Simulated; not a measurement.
# Two runs on InP

System: InP (F-43m, 2 atoms in the cell).
Method of run A: DFT, PBE, dispersion d3bj, plane waves, PAW, no spin polarisation.

The structure derives from an entry of the Crystallography Open Database. Text and figures count atoms from 1; the logs count them from 0 in places.

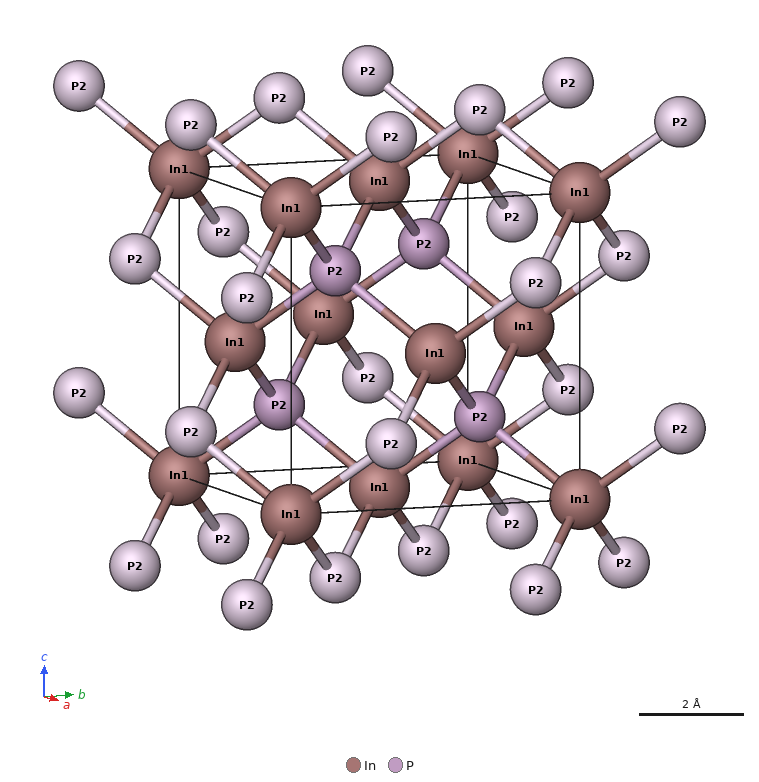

The starting structure (ball-and-stick view of the cell 4 times as large as that of the calculation, set on its symmetry axes, seen slightly off an axis; neighbours outside the cell are drawn fainter; atoms are numbered from 1 in the order of the input). Near neighbours in the crystal (not all of them lie inside the picture): In has 4 P at 2.58 Å; P has 4 In at 2.58 Å.

**The input, run A**
```yaml
crystal:
  lattice:
    - [0.0, 2.9800342048, 2.9800342048]
    - [2.9800342048, 0.0, 2.9800342048]
    - [2.9800342048, 2.9800342048, 0.0]
  atoms:
    - { symbol: In, position: [0.0, 0.0, 0.0] }
    - { symbol: P, position: [0.75, 0.75, 0.75] }
basis:
  ecutwfc: 420
kpoints:
  mp_grid: { grid: [10, 10, 10] }
hamiltonian:
  xc: pbe
  dispersion: d3bj
scf:
  occupations: { method: methfessel_paxton, width: 0.025 }
  eigensolver: { kind: davidson }
output:
  forces: true
  eigenvalues: true
  stress: true
relax:
  adjacent_minimum: "off"
  f_tol: 0.001
  max_steps: 60
  cell: { stress_tol: 0.01 }
```

Command:
```bash
dft run input.yaml --threads 1 --pin off --max-ram 1228MiB --backend cpu --events-out ev --progress --plain --runs-dir out
```

Hardware: 1 thread of Arm Neoverse N1, 60 GiB of memory available, shared host.

**Output, shortened to warnings, some set-up lines, iterations and results (run A)**
```
Basis set: ecut = 420 eV, 1037 PW (Γ), exchange–correlation on 60×60×60 points (8 copies of the dense FFT grid, shifted against one another)
Symmetry: 24 space group operations
k-points: 47 of 1000 (time reversal used)
Initial density: superposition of atomic densities (neutral atoms: chi_scale 0, normalization atom), corrected by the library's trained network
[...]
SCF iter   1: F=—  HF=-6354.602175 eV  |F-HF|=—  |Δ(HF+E_count)|=         —  Δρ=1.91e-3  dr2=4.34e-3  ethr=1.77e-3  ⟨swp⟩=8.6  Hψ=2917  notcnv=0
SCF iter   2: F=—  HF=-6354.601647 eV  |F-HF|=—  |Δ(HF+E_count)|=   5.28e-4  S|Δr|=    0.00e0  Δρ=6.17e-4  dr2=2.66e-4  ethr=1.45e-6  ⟨swp⟩=3.0  Hψ=2993  notcnv=0  defer=4
SCF iter   3: F=—  HF=-6354.601674 eV  |F-HF|=—  |Δ(HF+E_count)|=   2.70e-5  S|Δr|=    0.00e0  Δρ=2.53e-4  dr2=4.27e-5  ethr=1.45e-6  ⟨swp⟩=2.9  Hψ=1102  notcnv=0  defer=1
SCF iter   4: F=—  HF=-6354.601729 eV  |F-HF|=—  |Δ(HF+E_count)|=   5.50e-5  S|Δr|=    0.00e0  Δρ=1.09e-4  dr2=6.35e-6  ethr=2.37e-7  ⟨swp⟩=3.8  Hψ=1512  notcnv=0  defer=1
SCF iter   5: F=—  HF=-6354.601733 eV  |F-HF|=—  |Δ(HF+E_count)|=   3.94e-6  S|Δr|=    0.00e0  Δρ=2.45e-5  dr2=3.24e-7  ethr=3.53e-8  ⟨swp⟩=3.0  Hψ=1209  notcnv=0  defer=1
[... 27 lines ...]
SCF iter   4: F=—  HF=-6354.613130 eV  |F-HF|=—  |Δ(HF+E_count)|=   4.18e-9  S|Δr|=    0.00e0  Δρ=5.99e-7  dr2=1.04e-10  ethr=9.55e-12  ⟨swp⟩=3.0  Hψ=1456  notcnv=0
SCF iter   5: F=—  HF=-6354.613130 eV  |F-HF|=—  |Δ(HF+E_count)|=  2.55e-11  S|Δr|=    0.00e0  Δρ=1.87e-7  dr2=2.89e-11  ethr=1.00e-12  ⟨swp⟩=3.1  Hψ=1281  notcnv=0
SCF iter   6: F=-6354.613130 eV  HF=-6354.613130 eV  |F-HF|=9.09e-13  |Δ(HF+E_count)|=  6.37e-12  S|Δr|=    0.00e0  Δρ=3.69e-8  dr2=4.02e-13  ethr=1.00e-12  ⟨swp⟩=2.0  …
SCF 5 converged in 6 iterations: F = -6354.613130 eV  dr2 = 4.02e-13
relax step   5: F+E_penalty+E_count = -6354.61312982 eV  Δ(F+E_penalty+E_count) = +3.779e-4 eV  max|allowed force component| = 9.714e-17 eV/Å  Δτ_max = 0.0000 Å  P = -0.001 …
basis re-selected at this cell: Δ(F+E_penalty+E_count) = +3.779e-4 eV, ΔP = -0.001 GPa vs the last step (what re-selecting the basis moved, of the pressure what is left beyond the Pulay correction that the steps carried, after the strain that the cell walked since its last selection, with what the …
SCF converged after 6 iterations
Stability not checked: this state was not tested for a lower state beside it, because cold or Methfessel-Paxton smearing, or corrected tetrahedra, fill the levels in a way that the test cannot read (fill_not_monotonic; see scf.lower_state_search)
Free energy (F): -6354.613130 eV
Harris-Foulkes:  -6354.613130 eV  (|F-HF|=9.09e-13)
Internal energy: -6354.613130 eV  (E = F + TS)
E sigma→0 (E₀):  -6354.613130 eV
Fermi energy:    7.097459 eV
Step filling:    the computed levels leave a gap of 0.6245 eV = 25.0 smearing widths at the electron count; against every level under it full and every level over it empty, smearing changes F+E_penalty+E_count by +4.30e-70 meV and its σ→0 estimate by -3.33e-68 meV
--- Per-component energies (eV) ---
  E_band       = -55.173134
  E_kinetic    = 313.232404
  E_local      = -1408.318323  (includes V_loc(G=0)·N_el)
  E_nonlocal   = 401.423400
  E_hartree    = 555.242682
  E_xc         = -276.463227
  E_vxc        = -159.686029  (∫ρ·V_xc dr)
  E_paw        = -4725.186041  (= ΣΔE_a)
  E_vpaw       = -312.309968  (= ΣTr[D̂ρ^β])
  E_aug_tail   = 0.000029  (compensation charges beyond the density's cutoff)
  E_ewald      = -1213.928078
  E_disp       = -0.615976  (pairwise vdW)
  E_smearing   = 0.000000  (= −TS)
  E_closure    = 0.000000  (closes the sum)
  Σ components = -6354.613130   (vs F -6354.613130, Δ=0.00e0)
--- Forces (eV/Å), atoms counted from 1 ---
  atom   1  In    -0.00000000     0.00000000     0.00000000
  atom   2  P      0.00000000    -0.00000000    -0.00000000
  max |Σ_I F_I| component: 5.55e-17 eV/Å
--- Stress (GPa, compression-positive) ---
       -0.001483       0.000000       0.000000
        0.000000      -0.001483       0.000000
        0.000000       0.000000      -0.001483
  P = ⅓ Tr σ = -0.0015 GPa (-0.015 kbar)
--- Relaxed structure (4 steps of the walk, 4 accepted, 1 SCFs on fresh bases) ---
[...]
```

The input of run B differs as follows (lines with − go, lines with + come):
```diff
-  dispersion: d3bj
-  occupations: { method: methfessel_paxton, width: 0.025 }
-  eigensolver: { kind: davidson }
+  occupations: { method: fixed }
```

How does run B compare with run A?

The total energies belong to different models, so their difference says nothing on which is more stable or more accurate. The gap on the mesh goes from 0.62 to 0.44 eV. The volume per atom goes from 25.59 to 26.45 Å³. The SCF takes 16 iterations over all geometry steps against 27. On the same kind of shared host run B took about 0.56 times as long.

**Output, shortened to warnings, some set-up lines, iterations and results (run B)**
```
Basis set: ecut = 420 eV, 1037 PW (Γ), exchange–correlation on 60×60×60 points (8 copies of the dense FFT grid, shifted against one another)
Symmetry: 24 space group operations
k-points: 47 of 1000 (time reversal used)
Initial density: superposition of atomic densities (neutral atoms: chi_scale 0, normalization atom), corrected by the library's trained network
[...]
SCF iter   1: F=—  HF=-6354.010513 eV  |F-HF|=—  |Δ(HF+E_count)|=         —  Δρ=1.96e-3  dr2=4.56e-3  ethr=1.77e-3  ⟨swp⟩=5.0  Hψ=3218  notcnv=0  defer=86
SCF iter   2: F=—  HF=-6354.008453 eV  |F-HF|=—  |Δ(HF+E_count)|=   2.06e-3  Δρ=1.15e-3  dr2=7.39e-4  ethr=2.53e-5  ⟨swp⟩=3.0  Hψ=1595  notcnv=0  defer=90
SCF iter   3: F=—  HF=-6354.008278 eV  |F-HF|=—  |Δ(HF+E_count)|=   1.76e-4  Δρ=3.48e-4  dr2=7.16e-5  ethr=4.11e-6  ⟨swp⟩=2.0  Hψ=1131  notcnv=0  defer=88
SCF iter   4: F=—  HF=-6354.008337 eV  |F-HF|=—  |Δ(HF+E_count)|=   5.90e-5  Δρ=1.04e-4  dr2=4.83e-6  ethr=3.98e-7  ⟨swp⟩=2.8  Hψ=1296  notcnv=0  defer=87
SCF iter   5: F=—  HF=-6354.008342 eV  |F-HF|=—  |Δ(HF+E_count)|=   5.21e-6  Δρ=7.51e-5  dr2=2.54e-6  ethr=2.69e-8  ⟨swp⟩=2.0  Hψ=1036  notcnv=0  defer=89
[... 12 lines ...]
SCF iter   4: F=—  HF=-6354.008347 eV  |F-HF|=—  |Δ(HF+E_count)|=  3.27e-10  Δρ=3.87e-7  dr2=7.68e-11  ethr=4.33e-12  ⟨swp⟩=2.0  Hψ=859  notcnv=0  defer=89
SCF iter   5: F=—  HF=-6354.008347 eV  |F-HF|=—  |Δ(HF+E_count)|=  3.27e-11  Δρ=6.69e-8  dr2=1.93e-12  ethr=4.27e-13 (applied; sched 1.00e-12)  ⟨swp⟩=2.1  Hψ=1031  notcnv=0  …
SCF iter   6: F=-6354.008347 eV  HF=-6354.008347 eV  |F-HF|=9.09e-13  |Δ(HF+E_count)|=    0.00e0  Δρ=6.56e-9  dr2=1.45e-14  ethr=1.00e-12  ⟨swp⟩=11.0  Hψ=3975  notcnv=0
SCF 3 converged in 6 iterations: F = -6354.008347 eV  dr2 = 1.45e-14
relax step   3: F+E_penalty+E_count = -6354.00834653 eV  Δ(F+E_penalty+E_count) = -2.547e-11 eV  max|allowed force component| = 1.226e-16 eV/Å  Δτ_max = 0.0000 Å  P = +0.004 …
basis re-selected at this cell: Δ(F+E_penalty+E_count) = -2.547e-11 eV, ΔP = -0.000 GPa vs the last step (what re-selecting the basis moved, of the pressure what is left beyond the Pulay correction that the steps carried, after the strain that the cell walked since its last selection, with what the …
SCF converged after 6 iterations
Free energy (F): -6354.008347 eV
Harris-Foulkes:  -6354.008347 eV  (|F-HF|=9.09e-13)
Internal energy: -6354.008347 eV  (E = F + TS)
E sigma→0 (E₀):  -6354.008347 eV
Fermi energy:    6.378666 eV
--- Per-component energies (eV) ---
  E_band       = -61.172554
  E_kinetic    = 312.196818
  E_local      = -1428.231559  (includes V_loc(G=0)·N_el)
  E_nonlocal   = 401.289639
  E_hartree    = 562.442101
  E_xc         = -276.002157
  E_vxc        = -159.065135  (∫ρ·V_xc dr)
  E_paw        = -4725.128596  (= ΣΔE_a)
  E_vpaw       = -312.246546  (= ΣTr[D̂ρ^β])
  E_aug_tail   = 0.000028  (compensation charges beyond the density's cutoff)
  E_ewald      = -1200.574620
  E_smearing   = -0.000000  (= −TS)
  E_closure    = -0.000000  (closes the sum)
  Σ components = -6354.008347   (vs F -6354.008347, Δ=0.00e0)
--- Forces (eV/Å), atoms counted from 1 ---
  atom   1  In    -0.00000000     0.00000000     0.00000000
  atom   2  P     -0.00000000    -0.00000000    -0.00000000
  max |Σ_I F_I| component: 4.63e-17 eV/Å
--- Stress (GPa, compression-positive) ---
        0.003642      -0.000000       0.000000
       -0.000000       0.003642       0.000000
        0.000000       0.000000       0.003642
  P = ⅓ Tr σ = 0.0036 GPa (0.036 kbar)
--- Relaxed structure (2 steps of the walk, 2 accepted, 1 SCFs on fresh bases) ---
  F+E_penalty+E_count = -6354.00834653 eV   max|allowed force component| = 1.226e-16 eV/Å   (the final SCF, on the basis selected at the relaxed cell)
  cell:  # Å, volume = 52.9082 Å³
    - [1.4776578895397212e-33, 2.9796445585205364, 2.9796445585205364]
    - [2.9796445585205364, 8.916901057567283e-33, 2.9796445585205364]
    - [2.9796445585205364, 2.9796445585205364, 1.0496466387764915e-32]
  atoms:
    - { symbol: In, position: [1.481053287501989e-33, -1.3087125413199395e-33, -1.4487393975928546e-33] }
    - { symbol: P, position: [0.7500000000000001, 0.7500000000000001, 0.7500000000000001] }
```

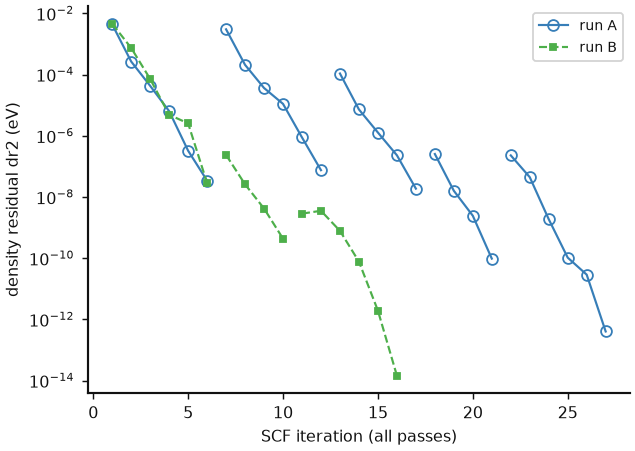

Convergence of the two runs: density residual dr2 against the SCF iteration. A break in a curve parts two SCF passes. Run A takes 27 iterations in all, and run B takes 16.

**The two runs side by side**

| quantity | run A | run B |
| --- | --- | --- |
| outcome | converged | converged |
| free energy per atom (eV) | −3177.3066 | −3177.0042 |
| gap on the mesh (eV) | 0.62 | 0.44 |
| pressure (GPa) | 0.00 | 0.00 |
| volume per atom (Å³) | 25.59 | 26.45 |
| largest force (eV/Å) | 0.000 | 0.000 |
| SCF iterations | 27 | 16 |
| irreducible k-points | 47 | 47 |
| wall time (shared host) | 36 s | 20 s |
